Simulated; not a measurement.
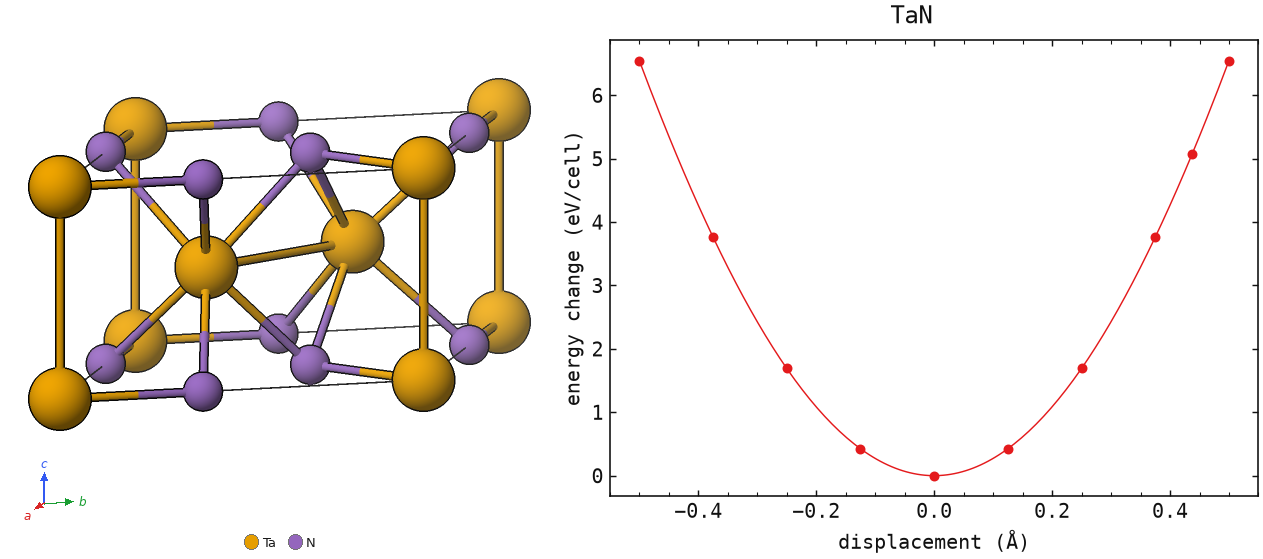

The figure shows the energy change against displacement for TaN, space group P-62m (No. 189). The cell is drawn beside the plot.

The given structure:
```xyz
6
Lattice="5.1789 0.0000 0.0000 -2.5895 4.4851 0.0000 0.0000 0.0000 2.8960" Properties=species:S:1:pos:R:3 pbc="T T T"
Ta    0.0000    2.9901    1.4480
Ta    2.5895    1.4950    1.4480
Ta    0.0000    0.0000    0.0000
N     2.0372    0.0000    0.0000
N     1.5708    2.7208    0.0000
N    -1.0186    1.7643    0.0000
```

Method: all atoms of one element of a crystal moved along a line, all else fixed, by plane-wave density functional theory with PAW datasets, free energies less that of the undisturbed cell, pressure positive in compression; scalar-relativistic. Level: PBEsol, no spin polarisation.

```csv
setting,value
wave cutoff,420 eV
k mesh,12×12×16
occupations,Gaussian
smearing width,0.15 eV
k shift,"(0, 0, 0) (mesh steps)"
start,relaxed
moved element,Ta
direction,"(0, 1, 0) (Cartesian unit vector)"
```

The points at displacement −0.375, −0.125, 0.25 and 0.5 follow from computed ones by symmetry.

From this curve and the settings, what does the calculation give for the force along the direction (sum over moved atoms) and pressure at the same points?

The force along the direction (sum over moved atoms) falls from 24.9 eV/Å at displacement −0.5000 Å to −24.9 eV/Å at 0.5000 Å, and changes sign near 0.00 Å. The pressure goes from 43.9 GPa at displacement −0.5000 Å to 43.9 GPa at 0.5000 Å, not monotonically, with a low of 0.0 GPa at 0.0000 Å.

| displacement (Å) | force along the direction (sum over moved atoms) (eV/Å) | pressure (GPa) |
| --- | --- | --- |
| −0.5000 | 24.9 | 43.9 |
| −0.3750 | 19.6 | 25.1 |
| −0.2500 | 13.4 | 11.2 |
| −0.1250 | 6.8 | 2.8 |
| 0.0000 | 0.0 | 0.0 |
| 0.1250 | −6.8 | 2.8 |
| 0.2500 | −13.4 | 11.2 |
| 0.3750 | −19.6 | 25.1 |
| 0.4375 | −22.3 | 34.0 |
| 0.5000 | −24.9 | 43.9 |

Note: atoms far too close at some points of the scan.

Timing: 6 of the runs behind this (PBEsol single point; inputs of 6 atoms) needed 75 s to 5.2 min of wall time each (median 3.6 min), on one thread of Arm Neoverse N1. Launch command: `dft run input.yaml --threads 1 --pin off --max-ram 2560MiB --backend cpu --events-out ev --progress --plain --runs-dir out`. The hosts were shared, and the program was a development build.
